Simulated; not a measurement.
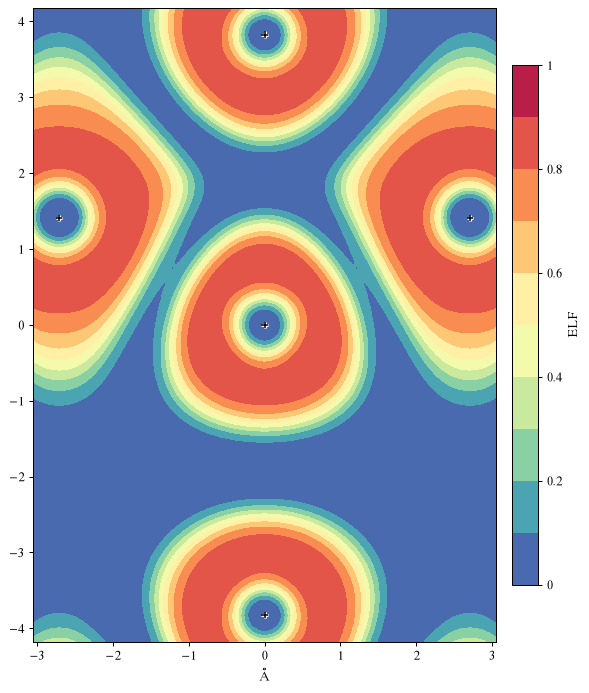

The electron localisation function on a plane through atoms (crosses mark nuclei in the plane).

Computed with DFT LDA, scalar-relativistic, plane waves, PAW.

Candidates:
A. SnO2, a = 3.23 Å, b = 3.23 Å, c = 14.40 Å, α = 90.00°, β = 90.00°, γ = 120.00°. Space group R-3m; a structure from a database of computed crystals, not necessarily the ambient phase; not relaxed (largest force 0.7 eV/Å); computed pressure about −9 GPa in this cell.
B. InBi, a = 6.77 Å, b = 6.77 Å, c = 6.77 Å, α = 90.00°, β = 90.00°, γ = 90.00°. Space group F-43m; a structure from a database of computed crystals, not necessarily the ambient phase.
C. Rb2S, a = 5.41 Å, b = 5.41 Å, c = 7.65 Å, α = 90.00°, β = 90.00°, γ = 90.00°. Space group I4mm; changed on purpose from its base cell (all S atoms moved -0.500 Å, as atom 3 along Cartesian [0 1 0]); not relaxed (largest force 1.0 eV/Å).

Which system is this?

Candidate C: Rb2S on the (100) plane of the conventional cell, which holds Rb and S. Rb–S (3.05 Å): the ELF peaks at about 0.85 in the valence shell of S, 0.8 Å from its nucleus, and drops to about 0.10 between the two atoms (a closed-shell, largely ionic contact).

Timing: 3 timed runs behind this (LDA single point; inputs of 2 to 3 atoms) needed 8.4 to 22 s of wall time each, on one thread of Intel Xeon at 2.5 GHz (Skylake/Cascade Lake), where recorded. Launch command of the longest: `dft run input.yaml --threads 1 --pin off --max-ram 2560MiB --backend cpu --events-out ev --progress --plain --runs-dir out`. Some hosts were shared, and the program was a development build.
